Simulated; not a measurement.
The calculation's input:

```
crystal:
  lattice:
    - [-1.7727644967, 1.7727644967, 1.7727644967]
    - [1.7727644967, -1.7727644967, 1.7727644967]
    - [1.7727644967, 1.7727644967, -1.7727644967]
  atoms:
    - { symbol: Mg, position: [0.0, 0.0, 0.0] }
basis:
  ecutwfc: 420
  fft_grid_basis: typed
kpoints:
  mp_grid: { grid: [14, 14, 14] }
hamiltonian:
  xc: pbe
  pseudopotentials: { kind: paw }
scf:
  occupations: { method: gaussian, width: 0.05 }
output:
  forces: true
  stress: true
  eigenvalues: true
  bader: true
  write_density: true
  volumetric_format: npy
  elf: true
```

Command:

```sh
dft run input.yaml --threads 1 --pin off --max-ram 2560MiB --backend cpu --events-out ev --progress --plain --runs-dir out
```

The picture shows the conventional cell (a = 3.55 Å, b = 3.55 Å, c = 3.55 Å, α = 90.00°, β = 90.00°, γ = 90.00°).

Space group Im-3m. This isn't the usual form at ambient conditions. The cell comes from a database of computed structures, not from a measurement.

Theory: DFT PBE, scalar-relativistic, plane waves, PAW.

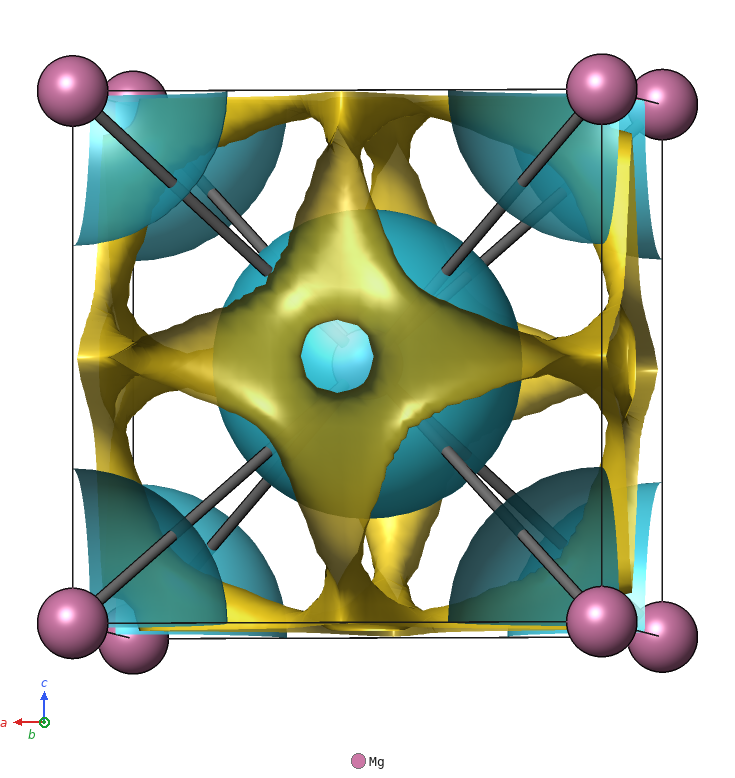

Mg. Bonding charge density, ρ(crystal) − Σ ρ(neutral atoms): yellow surfaces at +0.015 and cyan ones at −0.015 e/Å³, in the conventional cell seen at an oblique angle (the regions close to the nuclei are left out). Cores are masked to 0.9 Å (Mg).

The plotted fields are those of the smooth pseudo-waves, so they aren't physical inside the PAW spheres.

### Where does charge go when the atoms form this crystal?

Mg–Mg (3.07 Å): Δρ is about zero at the midpoint.
Over the whole cell, outside the masked cores, the largest gain, 0.017 e/Å³, lies 1.9 Å from a magnesium nucleus, and the largest loss lies at the edge of the masked core of Mg.
In all about 0.13 e an atom is rearranged against the free atoms.

### Metal or insulator at this level?

It is a metal at this level of theory.

Run time: 9.3 s on 1 thread of Arm Neoverse N1, on a shared host, peak memory 0.27 GiB.
